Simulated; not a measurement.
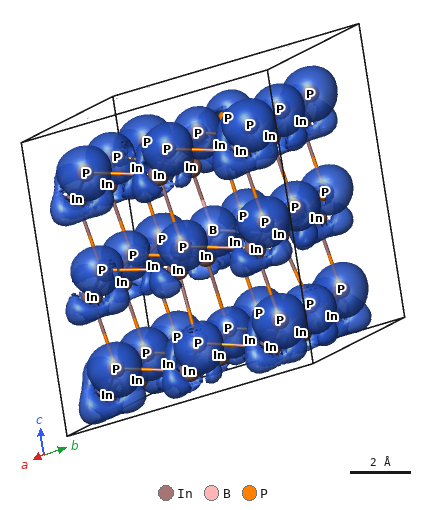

*B on a phosphorus site in InP (54-site supercell, relaxed). Density of the Kohn–Sham states between +0.51 and +0.59 eV from the Fermi level, scaled to one electron: blue surface at 0.002 1/Å³, in the supercell (defect at the centre) seen slightly off an axis.*

Host space group F-43m; k mesh 1×1×1 (Γ alone, too coarse to place levels well against the band edges), Gaussian smearing of 0.05 eV; spin-polarised. The defect started at one place with small seeded moments; other sites and spin states weren't tried.

Theory: DFT PBE, scalar-relativistic, plane waves, PAW.

In a PAW calculation such maps are meaningful between the atoms, not at the nuclei.

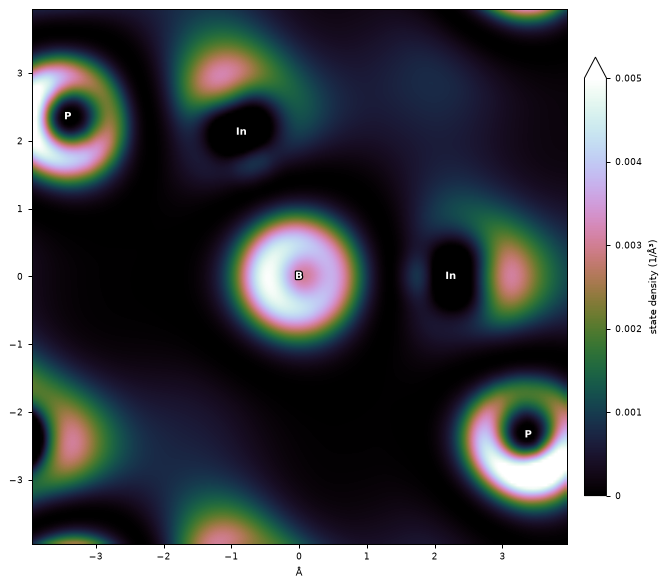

Second picture: a map on a plane through the defect site (centre) and two of its neighbours; periodic copies of the defect may show near the edges.

**Is this a localised defect state, and where does it sit?**

The summed density of these states is spread over much of the cell: under 10 % lies on the five atoms within 2.4 Å of the site, out of 54.
Shares are sums over atomic cells sized by the Bader volumes.
Projected on a minimal set of atomic orbitals, a measure other than the cells, its character is In 5s (55 %) and P 3s (40 %).
The window holds 2 spin-orbitals, empty.
The perfect supercell's gap on this k mesh is 0.7 eV (semilocal functionals narrow gaps, and a coarse mesh can miss the band edges).

Run times: 4 timed runs behind this (inputs of 54 atoms) took 8 s to 2.6 min of wall time each, on 8 threads of AMD EPYC 7R43 (Zen 3). Launch command: `dft run input.yaml --threads 8 --pin off --max-ram 16384MiB --backend cpu --events-out ev --progress --plain --runs-dir out`. The hosts were shared with other jobs. The program was a development build.
